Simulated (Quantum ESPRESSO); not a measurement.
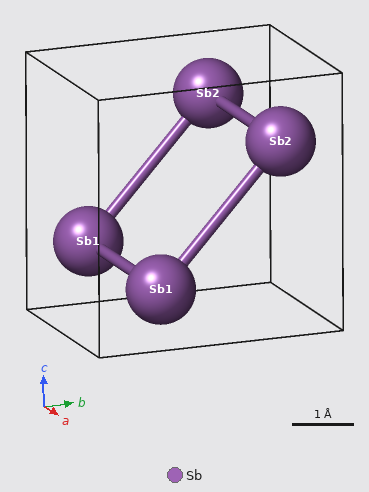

Figure 1. The starting structure (ball-and-stick view of the cell of the calculation, seen slightly off an axis; atoms are numbered from 1 in the order of the input).

# Run report: Sb, geometry relaxation (part 1 of 4)

- system: Sb (2 atoms in the cell)
- method: Kohn-Sham DFT of a periodic cell, PBEsol, GBRV 1.5 PBEsol, no spin polarisation (Quantum ESPRESSO 7.5)

The structure derives from a Materials Project entry.

**Input file**
```
&CONTROL
  calculation = 'relax'
  prefix = 'pwscf'
  outdir = './tmp'
  pseudo_dir = './pseudo'
  tprnfor = .true.
  tstress = .true.
  disk_io = 'low'
  nstep = 40
  forc_conv_thr = 0.0004
  etot_conv_thr = 1d-05
/
&SYSTEM
  ibrav = 0
  nat = 2
  ntyp = 1
  ecutwfc = 45
  ecutrho = 360
  nbnd = 22
  occupations = 'smearing'
  smearing = 'fd'
  degauss = 0.00367493
/
&ELECTRONS
  conv_thr = 4d-10
  electron_maxstep = 120
  mixing_beta = 0.5
/
&IONS
  ion_dynamics = 'bfgs'
/
ATOMIC_SPECIES
Sb   121.7600 sb_pbesol_v1.4.uspp.F.UPF
CELL_PARAMETERS bohr
   5.9594894773    0.0000000000    0.0000000000
   0.0000000000    8.2156183419    0.0000000000
  -0.0742740791    0.0000000000    8.3258536256
ATOMIC_POSITIONS bohr
Sb     0.0499602431    2.0539045855    2.0079128155
Sb     5.8352551551    6.1617137564    6.3179408102
K_POINTS automatic
6 4 4 0 0 0
```

Machine: 2 threads of Intel Xeon @ 2.50GHz (Skylake/Cascade Lake), 32 GiB of memory available, shared host.

Run as:
```bash
OMP_NUM_THREADS=1 mpirun -n 2 pw.x -nk 2 -in pw.in > pw.out
```

**Output**
```
This program is part of the open-source Quantum ESPRESSO suite
     for quantum simulation of materials; please cite
         "P. Giannozzi et al., J. Phys.:Condens. Matter 21 395502 (2009);
         "P. Giannozzi et al., J. Phys.:Condens. Matter 29 465901 (2017);
         "P. Giannozzi et al., J. Chem. Phys. 152 154105 (2020);
          URL
     in publications or presentations arising from this work. More details at

     Message from routine setup:
     using ibrav=0 with symmetry is DISCOURAGED, use correct ibrav instead

     K-points division:     npool     =       2
     Subspace diagonalization in iterative solution of the eigenvalue problem:
     a serial algorithm will be used

     G-vector sticks info
     --------------------
     sticks:   dense  smooth     PW     G-vecs:    dense   smooth      PW
     Sum        1395     699    217                47037    16631    2829

     Using Slab Decomposition

     bravais-lattice index     =            0
     lattice parameter (alat)  =       5.9595  a.u.
     unit-cell volume          =     407.6412 (a.u.)^3
     number of atoms/cell      =            2
     number of atomic types    =            1
     number of electrons       =        30.00
     number of Kohn-Sham states=           22
     kinetic-energy cutoff     =      45.0000  Ry
     charge density cutoff     =     360.0000  Ry
     scf convergence threshold =      4.0E-10
     mixing beta               =       0.5000
     number of iterations used =            8  plain     mixing
     energy convergence thresh.=      1.0E-05
     force convergence thresh. =      4.0E-04
     Exchange-correlation= SLA  PW   PSX  PSC
                           (   1   4  10   8   0   0   0)
     nstep                     =           40

     celldm(1)=   5.959489  celldm(2)=   0.000000  celldm(3)=   0.000000
     celldm(4)=   0.000000  celldm(5)=   0.000000  celldm(6)=   0.000000

     crystal axes: (cart. coord. in units of alat)
               a(1) = (   1.000000   0.000000   0.000000 )
               a(2) = (   0.000000   1.378578   0.000000 )
               a(3) = (  -0.012463   0.000000   1.397075 )

     reciprocal axes: (cart. coord. in units 2 pi/alat)
               b(1) = (  1.000000 -0.000000  0.008921 )
               b(2) = (  0.000000  0.725385 -0.000000 )
               b(3) = (  0.000000  0.000000  0.715781 )

     PseudoPot. # 1 for Sb read from file:
     sb_pbesol_v1.4.uspp.F.UPF
     Pseudo is Ultrasoft + core correction, Zval = 15.0
     Generated by new atomic code, or converted to UPF format
     Using radial grid of  891 points,  6 beta functions with:
                l(1) =   0
                l(2) =   0
                l(3) =   1
                l(4) =   1
                l(5) =   2
                l(6) =   2
     Q(r) pseudized with  8 coefficients,  rinner =    1.350   1.350   1.350
                                                       1.350   1.350

     atomic species   valence    mass     pseudopotential
     Sb               15.00   121.76000     Sb( 1.00)

      4 Sym. Ops., with inversion, found ( 2 have fractional translation)

   Cartesian axes

     site n.     atom                  positions (alat units)
         1        Sb     tau(   1) = (   0.0083833   0.3446444   0.3369270  )
         2        Sb     tau(   2) = (   0.9791535   1.0339332   1.0601480  )

     number of k points=    42  Fermi-Dirac smearing, width (Ry)=  0.0037
                       cart. coord. in units 2pi/alat
        k(    1) = (   0.0000000   0.0000000   0.0000000), wk =   0.0208333
        k(    2) = (   0.0000000   0.0000000   0.1789453), wk =   0.0416667
        k(    3) = (   0.0000000   0.0000000  -0.3578906), wk =   0.0208333
        k(    4) = (   0.0000000   0.1813463   0.0000000), wk =   0.0416667
        k(    5) = (   0.0000000   0.1813463   0.1789453), wk =   0.0833333
        k(    6) = (   0.0000000   0.1813463  -0.3578906), wk =   0.0416667
        k(    7) = (   0.0000000  -0.3626927   0.0000000), wk =   0.0208333
        k(    8) = (   0.0000000  -0.3626927   0.1789453), wk =   0.0416667
        k(    9) = (   0.0000000  -0.3626927  -0.3578906), wk =   0.0208333
        k(   10) = (   0.1666667   0.0000000   0.0014868), wk =   0.0416667
        k(   11) = (   0.1666667   0.0000000   0.1804321), wk =   0.0416667
        k(   12) = (   0.1666667   0.0000000  -0.3564038), wk =   0.0416667
        k(   13) = (   0.1666667   0.0000000  -0.1774585), wk =   0.0416667
        k(   14) = (   0.1666667   0.1813463   0.0014868), wk =   0.0833333
        k(   15) = (   0.1666667   0.1813463   0.1804321), wk =   0.0833333
        k(   16) = (   0.1666667   0.1813463  -0.3564038), wk =   0.0833333
        k(   17) = (   0.1666667   0.1813463  -0.1774585), wk =   0.0833333
        k(   18) = (   0.1666667  -0.3626927   0.0014868), wk =   0.0416667
        k(   19) = (   0.1666667  -0.3626927   0.1804321), wk =   0.0416667
        k(   20) = (   0.1666667  -0.3626927  -0.3564038), wk =   0.0416667
        k(   21) = (   0.1666667  -0.3626927  -0.1774585), wk =   0.0416667
        k(   22) = (   0.3333333   0.0000000   0.0029736), wk =   0.0416667
        k(   23) = (   0.3333333   0.0000000   0.1819189), wk =   0.0416667
        k(   24) = (   0.3333333   0.0000000  -0.3549170), wk =   0.0416667
        k(   25) = (   0.3333333   0.0000000  -0.1759717), wk =   0.0416667
        k(   26) = (   0.3333333   0.1813463   0.0029736), wk =   0.0833333
        k(   27) = (   0.3333333   0.1813463   0.1819189), wk =   0.0833333
        k(   28) = (   0.3333333   0.1813463  -0.3549170), wk =   0.0833333
        k(   29) = (   0.3333333   0.1813463  -0.1759717), wk =   0.0833333
        k(   30) = (   0.3333333  -0.3626927   0.0029736), wk =   0.0416667
        k(   31) = (   0.3333333  -0.3626927   0.1819189), wk =   0.0416667
        k(   32) = (   0.3333333  -0.3626927  -0.3549170), wk =   0.0416667
        k(   33) = (   0.3333333  -0.3626927  -0.1759717), wk =   0.0416667
        k(   34) = (  -0.5000000   0.0000000  -0.0044604), wk =   0.0208333
        k(   35) = (  -0.5000000   0.0000000   0.1744849), wk =   0.0416667
        k(   36) = (  -0.5000000   0.0000000  -0.3623510), wk =   0.0208333
        k(   37) = (  -0.5000000   0.1813463  -0.0044604), wk =   0.0416667
        k(   38) = (  -0.5000000   0.1813463   0.1744849), wk =   0.0833333
        k(   39) = (  -0.5000000   0.1813463  -0.3623510), wk =   0.0416667
        k(   40) = (  -0.5000000  -0.3626927  -0.0044604), wk =   0.0208333
        k(   41) = (  -0.5000000  -0.3626927   0.1744849), wk =   0.0416667
        k(   42) = (  -0.5000000  -0.3626927  -0.3623510), wk =   0.0208333

     Dense  grid:    47037 G-vectors     FFT dimensions: (  36,  50,  54)

     Smooth grid:    16631 G-vectors     FFT dimensions: (  25,  36,  36)

     Check: negative core charge=   -0.000003

     Initial potential from superposition of free atoms

     starting charge      28.0000, renormalised to      30.0000
     Starting wfcs are   18 randomized atomic wfcs +    4 random wfcs

     Self-consistent Calculation

     iteration #  1     ecut=    45.00 Ry     beta= 0.50
     Davidson diagonalization with overlap
     ethr =  1.00E-02,  avg # of iterations =  6.5

     total energy              =    -368.77202338 Ry
     estimated scf accuracy    <       2.07508268 Ry

     iteration #  2     ecut=    45.00 Ry     beta= 0.50
     Davidson diagonalization with overlap
     ethr =  6.92E-03,  avg # of iterations =  2.0

     total energy              =    -369.19501122 Ry
     estimated scf accuracy    <       0.02008499 Ry

     iteration #  3     ecut=    45.00 Ry     beta= 0.50
     Davidson diagonalization with overlap
     ethr =  6.69E-05,  avg # of iterations =  3.4

     total energy              =    -369.19646721 Ry
     estimated scf accuracy    <       0.00253958 Ry

     iteration #  4     ecut=    45.00 Ry     beta= 0.50
     Davidson diagonalization with overlap
     ethr =  8.47E-06,  avg # of iterations =  2.5

     total energy              =    -369.19666519 Ry
     estimated scf accuracy    <       0.00004312 Ry

     iteration #  5     ecut=    45.00 Ry     beta= 0.50
     Davidson diagonalization with overlap
     ethr =  1.44E-07,  avg # of iterations =  3.0

     total energy              =    -369.19667609 Ry
     estimated scf accuracy    <       0.00000541 Ry

     iteration #  6     ecut=    45.00 Ry     beta= 0.50
     Davidson diagonalization with overlap
     ethr =  1.80E-08,  avg # of iterations =  2.0

     total energy              =    -369.19667637 Ry
     estimated scf accuracy    <       0.00000011 Ry

     iteration #  7     ecut=    45.00 Ry     beta= 0.50
     Davidson diagonalization with overlap
     ethr =  3.74E-10,  avg # of iterations =  2.9

     total energy              =    -369.19667644 Ry
     estimated scf accuracy    <          6.1E-09 Ry

     iteration #  8     ecut=    45.00 Ry     beta= 0.50
     Davidson diagonalization with overlap
     ethr =  2.02E-11,  avg # of iterations =  2.0

     End of self-consistent calculation

          k = 0.0000 0.0000 0.0000 (  2075 PWs)   bands (ev):

   -19.3315 -19.3167 -19.2515 -19.2293 -19.1972 -19.1966 -19.1553 -19.1543
   -19.1476 -19.0762  -2.5391   2.5388   6.2735   6.4052  11.9284  12.6769
    13.1731  13.3040  16.4119  17.0160  17.0610  17.9110

          k = 0.0000 0.0000 0.1789 (  2082 PWs)   bands (ev):

   -19.3040 -19.2969 -19.2415 -19.2354 -19.1913 -19.1909 -19.1614 -19.1612
   -19.1601 -19.1132  -2.0935   1.1837   6.9555   7.2755  11.0853  11.3420
    13.1097  13.7778  15.8578  17.2891  19.9552  20.3176

          k = 0.0000 0.0000-0.3579 (  2084 PWs)   bands (ev):

   -19.2803 -19.2641 -19.2294 -19.2072 -19.1874 -19.1871 -19.1795 -19.1774
   -19.1724 -19.1709  -0.9804  -0.5596   8.3259   8.8486   8.9592   9.1125
    14.1406  14.5155  17.7041  17.9317  18.6784  18.9746

          k = 0.0000 0.1813 0.0000 (  2070 PWs)   bands (ev):

   -19.3037 -19.2971 -19.2404 -19.2345 -19.1918 -19.1908 -19.1621 -19.1612
   -19.1599 -19.1140  -2.0783   1.2167   6.8401   7.2312  11.0565  11.2571
    13.1237  13.9141  15.8740  17.3045  20.0714  20.4350

          k = 0.0000 0.1813 0.1789 (  2086 PWs)   bands (ev):

   -19.3176 -19.2659 -19.2418 -19.2230 -19.1993 -19.1813 -19.1709 -19.1705
   -19.1529 -19.1314  -1.6541   0.8439   5.0822   7.8978  10.1330  13.5028
    14.0112  15.1053  15.5206  17.5577  18.3209  20.7277

          k = 0.0000 0.1813-0.3579 (  2092 PWs)   bands (ev):

   -19.2985 -19.2968 -19.2028 -19.1951 -19.1941 -19.1922 -19.1887 -19.1704
   -19.1578 -19.1574  -0.6414  -0.2911   5.4833   5.8023  12.6282  12.8366
    14.3561  14.6433  18.3878  18.5409  19.0480  19.2780

          k = 0.0000-0.3627 0.0000 (  2086 PWs)   bands (ev):

   -19.2741 -19.2741 -19.2084 -19.2084 -19.1936 -19.1936 -19.1809 -19.1809
   -19.1706 -19.1706  -0.7409  -0.7409   8.4191   8.4191   8.9867   8.9867
    14.3523  14.3523  18.0450  18.0450  19.0097  19.0097

          k = 0.0000-0.3627 0.1789 (  2092 PWs)   bands (ev):

   -19.2976 -19.2976 -19.1966 -19.1966 -19.1943 -19.1943 -19.1806 -19.1806
   -19.1576 -19.1576  -0.4500  -0.4500   5.6027   5.6027  12.6028  12.6028
    14.5123  14.5123  18.6024  18.6024  19.3153  19.3153

          k = 0.0000-0.3627-0.3579 (  2080 PWs)   bands (ev):

   -19.3139 -19.3139 -19.2016 -19.2016 -19.1942 -19.1942 -19.1649 -19.1649
   -19.1510 -19.1510  -0.0726  -0.0726   4.2678   4.2678  14.6876  14.6876
    15.2254  15.2254  19.2039  19.2039  20.2769  20.2771

          k = 0.1667 0.0000 0.0015 (  2075 PWs)   bands (ev):

   -19.3301 -19.2836 -19.2501 -19.2085 -19.2080 -19.1941 -19.1646 -19.1636
   -19.1469 -19.0756  -2.1628   2.9303   6.6183   6.7496   9.5787  12.2982
    13.5308  13.6584  14.0379  17.3918  18.0443  19.1793

          k = 0.1667 0.0000 0.1804 (  2085 PWs)   bands (ev):

   -19.2956 -19.2707 -19.2345 -19.2064 -19.2024 -19.2020 -19.1708 -19.1700
   -19.1601 -19.1126  -1.7113   1.5518   7.3075   7.6427   9.9685  11.4212
    11.7191  13.0839  14.1946  19.2867  19.7364  20.3032

          k = 0.1667 0.0000-0.3564 (  2076 PWs)   bands (ev):

   -19.2465 -19.2299 -19.2285 -19.2062 -19.1940 -19.1898 -19.1861 -19.1825
   -19.1819 -19.1793  -0.6048  -0.1809   8.6721   9.2012   9.3080   9.4506
    11.1438  11.5017  18.2800  18.5119  20.2458  20.5132

          k = 0.1667 0.0000-0.1775 (  2088 PWs)   bands (ev):

   -19.2956 -19.2707 -19.2346 -19.2066 -19.2024 -19.2018 -19.1708 -19.1702
   -19.1600 -19.1125  -1.7232   1.5789   7.2949   7.6200  10.0314  11.4567
    11.7633  12.9537  14.1473  19.3225  19.7914  20.2534

          k = 0.1667 0.1813 0.0015 (  2080 PWs)   bands (ev):

   -19.2954 -19.2704 -19.2334 -19.2061 -19.2027 -19.2019 -19.1708 -19.1699
   -19.1609 -19.1132  -1.7020   1.5985   7.1851   7.5883  10.0130  11.4075
    11.6594  13.0437  14.3084  19.2505  19.6532  20.3862

          k = 0.1667 0.1813 0.1804 (  2077 PWs)   bands (ev):

   -19.2993 -19.2412 -19.2228 -19.2186 -19.2108 -19.1913 -19.1810 -19.1696
   -19.1621 -19.1270  -1.2720   1.2198   5.4311   8.2343  10.3793  10.5069
    12.7726  14.3712  15.4341  17.6955  18.4539  19.8356

          k = 0.1667 0.1813-0.3564 (  2081 PWs)   bands (ev):

   -19.2757 -19.2722 -19.2063 -19.2050 -19.2017 -19.1878 -19.1786 -19.1694
   -19.1665 -19.1594  -0.2646   0.0886   5.8401   6.1615  11.3467  11.6218
    13.0449  13.2424  17.6468  17.8511  19.2470  19.2852

          k = 0.1667 0.1813-0.1775 (  2078 PWs)   bands (ev):

   -19.2993 -19.2413 -19.2228 -19.2183 -19.2109 -19.1917 -19.1809 -19.1697
   -19.1620 -19.1268  -1.2831   1.2320   5.4405   8.2706  10.3839  10.5265
    12.7060  14.3679  15.3810  17.6446  18.4342  19.6671

          k = 0.1667-0.3627 0.0015 (  2080 PWs)   bands (ev):

   -19.2420 -19.2420 -19.2064 -19.2064 -19.1932 -19.1932 -19.1899 -19.1899
   -19.1806 -19.1806  -0.3638  -0.3638   8.7657   8.7657   9.3381   9.3381
    11.3450  11.3450  18.7334  18.7334  20.3018  20.3019

          k = 0.1667-0.3627 0.1804 (  2086 PWs)   bands (ev):

   -19.2737 -19.2737 -19.2058 -19.2058 -19.1948 -19.1948 -19.1716 -19.1716
   -19.1654 -19.1654  -0.0685  -0.0685   5.9449   5.9449  11.4840  11.4840
    13.0410  13.0410  17.8160  17.8160  19.5219  19.5219

          k = 0.1667-0.3627-0.3564 (  2088 PWs)   bands (ev):

   -19.2921 -19.2921 -19.2135 -19.2135 -19.1932 -19.1932 -19.1602 -19.1602
   -19.1512 -19.1512   0.3077   0.3077   4.6246   4.6246  11.7932  11.7932
    15.5732  15.5732  16.6721  16.6721  20.6094  20.6094

          k = 0.1667-0.3627-0.1775 (  2084 PWs)   bands (ev):

   -19.2737 -19.2737 -19.2059 -19.2059 -19.1949 -19.1949 -19.1717 -19.1717
   -19.1651 -19.1651  -0.0751  -0.0751   5.9767   5.9767  11.5158  11.5158
    12.9827  12.9827  17.6642  17.6642  19.4910  19.4910

          k = 0.3333 0.0000 0.0030 (  2075 PWs)   bands (ev):

   -19.3273 -19.2475 -19.2310 -19.2307 -19.2169 -19.1833 -19.1823 -19.1455
   -19.1233 -19.0745  -1.1390   4.0514   6.0224   7.4768   7.6044  10.3818
    13.3585  14.4031  14.5476  16.0140  16.1741  18.3446

          k = 0.3333 0.0000 0.1819 (  2077 PWs)   bands (ev):

   -19.2931 -19.2323 -19.2245 -19.2243 -19.2030 -19.1900 -19.1896 -19.1588
   -19.1356 -19.1112  -0.6835   2.6031   6.4258   8.1711   8.4972   9.6023
    12.3059  12.6910  15.0758  16.2060  16.5730  19.2658

          k = 0.3333 0.0000-0.3549 (  2075 PWs)   bands (ev):

   -19.2269 -19.2134 -19.2114 -19.2049 -19.2039 -19.2009 -19.1861 -19.1796
   -19.1748 -19.1603   0.4197   0.8568   7.4952   7.8313   9.5391  10.0917
    10.4269  10.5687  16.9755  17.2432  17.7394  18.0832

          k = 0.3333 0.0000-0.1760 (  2065 PWs)   bands (ev):

   -19.2930 -19.2323 -19.2246 -19.2243 -19.2026 -19.1899 -19.1898 -19.1587
   -19.1357 -19.1111  -0.7026   2.6486   6.4663   8.1531   8.4511   9.5266
    12.3595  12.7631  15.0193  16.1991  16.6149  19.1498

          k = 0.3333 0.1813 0.0030 (  2067 PWs)   bands (ev):

   -19.2925 -19.2310 -19.2254 -19.2239 -19.2032 -19.1904 -19.1890 -19.1594
   -19.1357 -19.1114  -0.6774   2.6600   6.4589   8.0488   8.4434   9.5733
    12.3026  12.6494  15.1329  16.1936  16.4665  19.1315

          k = 0.3333 0.1813 0.1819 (  2074 PWs)   bands (ev):

   -19.2816 -19.2340 -19.2200 -19.2134 -19.2027 -19.1884 -19.1805 -19.1686
   -19.1653 -19.1065  -0.2419   2.2796   6.3250   6.8286   8.9984   9.2352
    11.5667  14.1685  15.3265  16.5850  16.6968  19.0743

          k = 0.3333 0.1813-0.3549 (  2077 PWs)   bands (ev):

   -19.2498 -19.2345 -19.2276 -19.2267 -19.1998 -19.1880 -19.1860 -19.1852
   -19.1328 -19.1295   0.7684   1.1347   6.7466   7.0559   7.8396   8.0795
    13.8674  14.1020  14.5834  14.7629  20.1116  20.2011

          k = 0.3333 0.1813-0.1760 (  2081 PWs)   bands (ev):

   -19.2817 -19.2340 -19.2200 -19.2136 -19.2024 -19.1887 -19.1806 -19.1685
   -19.1651 -19.1064  -0.2598   2.3002   6.3386   6.8691   8.9853   9.2623
    11.5042  14.1416  15.2783  16.4653  16.6422  19.2227

          k = 0.3333-0.3627 0.0030 (  2066 PWs)   bands (ev):

   -19.2152 -19.2152 -19.2094 -19.2094 -19.2001 -19.2001 -19.1921 -19.1921
   -19.1640 -19.1640   0.6674   0.6674   7.6892   7.6892   9.6658   9.6658
    10.4323  10.4323  16.9941  16.9941  17.8059  17.8059

          k = 0.3333-0.3627 0.1819 (  2068 PWs)   bands (ev):

   -19.2417 -19.2417 -19.2277 -19.2277 -19.1924 -19.1924 -19.1865 -19.1865
   -19.1314 -19.1314   0.9732   0.9732   6.8390   6.8390   7.9629   7.9629
    13.9235  13.9235  14.6658  14.6658  20.4027  20.4028

          k = 0.3333-0.3627-0.3549 (  2092 PWs)   bands (ev):

   -19.2602 -19.2602 -19.2369 -19.2369 -19.1913 -19.1913 -19.1784 -19.1784
   -19.1121 -19.1121   1.3631   1.3631   5.5333   5.5333   8.2096   8.2096
    13.3722  13.3722  16.5084  16.5084  21.7499  21.7500

          k = 0.3333-0.3627-0.1760 (  2066 PWs)   bands (ev):

   -19.2417 -19.2417 -19.2279 -19.2279 -19.1925 -19.1925 -19.1863 -19.1863
   -19.1313 -19.1313   0.9625   0.9625   6.8944   6.8944   7.9764   7.9764
    13.8105  13.8105  14.5838  14.5838  20.3664  20.3665

          k =-0.5000 0.0000-0.0045 (  2100 PWs)   bands (ev):

   -19.3259 -19.2463 -19.2425 -19.2421 -19.1926 -19.1916 -19.1835 -19.1448
   -19.0878 -19.0740  -0.3044   4.2739   5.1617   8.0497   8.1810   8.3900
    14.3395  14.6735  14.6820  15.1375  15.2872  16.7062

          k =-0.5000 0.0000 0.1745 (  2085 PWs)   bands (ev):
```

The PBEsol relaxation behind this (2 atoms in its input) took 2.2 min (wall time) on 2 MPI ranks of Intel Xeon Platinum 8259CL (Skylake/Cascade Lake). The machine was shared with other jobs.
